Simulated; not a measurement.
Take the following structure.

```yaml
crystal:
  lattice:
    - [4.28008, 0.00000, 0.00000]
    - [0.00000, 4.28008, 0.00000]
    - [0.00000, 0.00000, 4.28008]
  atoms:
    - { symbol: Mg, position: [0.00000, 0.50000, 0.50000] }
    - { symbol: Mg, position: [0.50000, 0.00000, 0.50000] }
    - { symbol: Mg, position: [0.50000, 0.50000, 0.00000] }
    - { symbol: Zn, position: [0.00000, 0.00000, 0.00000] }
    - { symbol: O, position: [0.50000, 0.00000, 0.00000] }
    - { symbol: O, position: [0.50000, 0.50000, 0.50000] }
    - { symbol: O, position: [0.00000, 0.00000, 0.50000] }
    - { symbol: O, position: [0.00000, 0.50000, 0.00000] }
```

Question: Interpret the file: composition, symmetry and coordination.

Answer: Its composition is Mg₃ZnO₄. The lattice is primitive cubic and the space group Pm-3m (No. 221). The cell holds 8 atoms (3 Mg, 1 Zn, 4 O), Z = 1. Mg is linked to six O in an octahedral arrangement at 2.14 Å. Zn is linked to six O in an octahedral arrangement at 2.14 Å. O takes two kinds of site: 3d with four Mg and two Zn in an octahedral arrangement (2.14 Å to Mg, 2.14 Å to Zn); 1b with six Mg in an octahedral arrangement at 2.14 Å. The bonds build a three-dimensional framework.

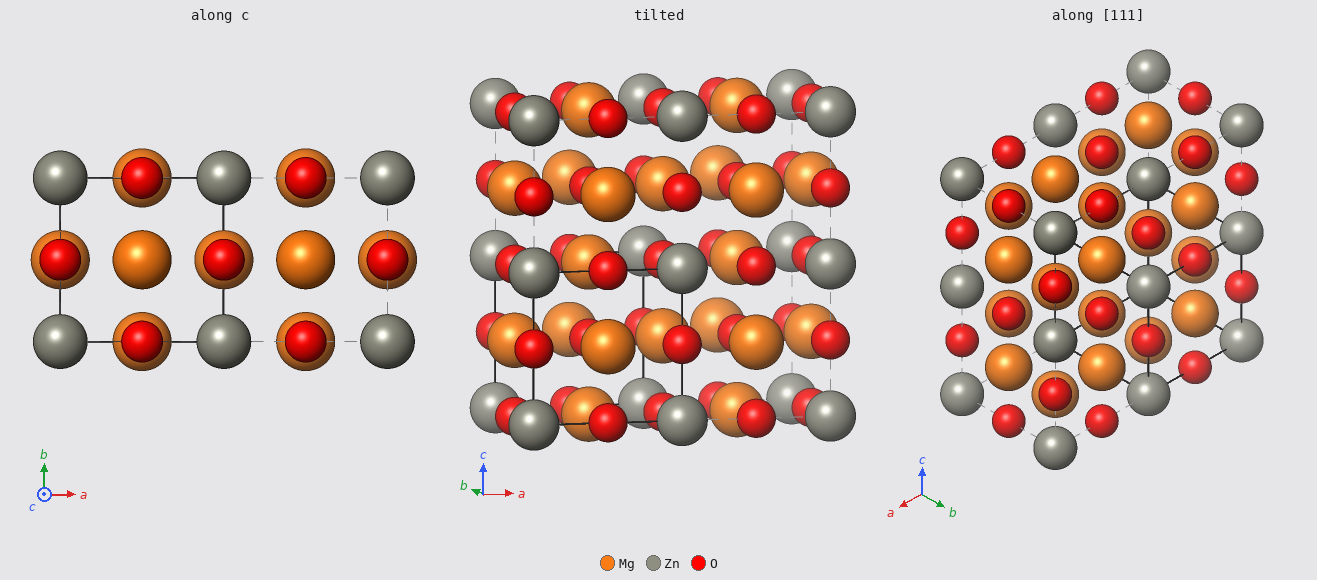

Structure drawing (spheres-only), viewed along the c axis, slightly off an axis and along [111]. A block of 2×1×2 cells is shown, with one conventional unit cell in solid outline. Colours: magnesium orange, zinc grey, oxygen red.

It derives from a structure listed in the Materials Project. Earlier steps of the study may have refined or changed the cell and positions. It went into a calculation with the program.

Run time: a run of the PBE single point behind this (8 atoms in its input) needed 1.3 s of wall time on 4 threads of Arm Neoverse V1, with a peak memory of 0.36 GiB. The command was `dft run input.yaml --threads 4 --pin off --max-ram 9216MiB --backend cpu --events-out ev --progress --plain --runs-dir out`. The host was shared, and the program was a development build.
